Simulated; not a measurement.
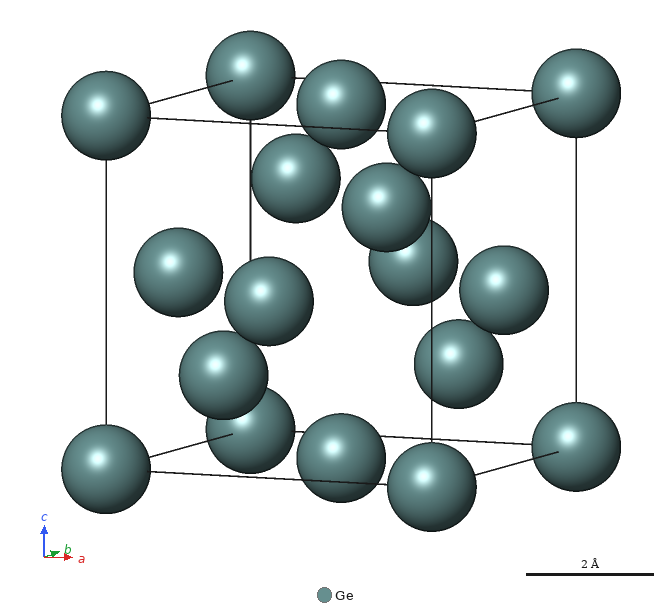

The crystal in a spheres-only representation, seen slightly off an axis. The parallelepiped is the conventional unit cell.

Q: Count the atoms in the cell.

A: 8 (germanium), counting shared atoms by their share.

Q: To which lattice type does it belong?

A: Face-centred cubic.

Q: State the space group and its number.

A: Fd-3m (No. 227), with Ge on 8a.

Q: Which known structure type is this?

A: Diamond.

The structure was taken from a structure as deposited in the Crystallography Open Database. Earlier steps of the study may have refined or changed the cell and positions. It was run through an electronic-structure code as a DFT input.
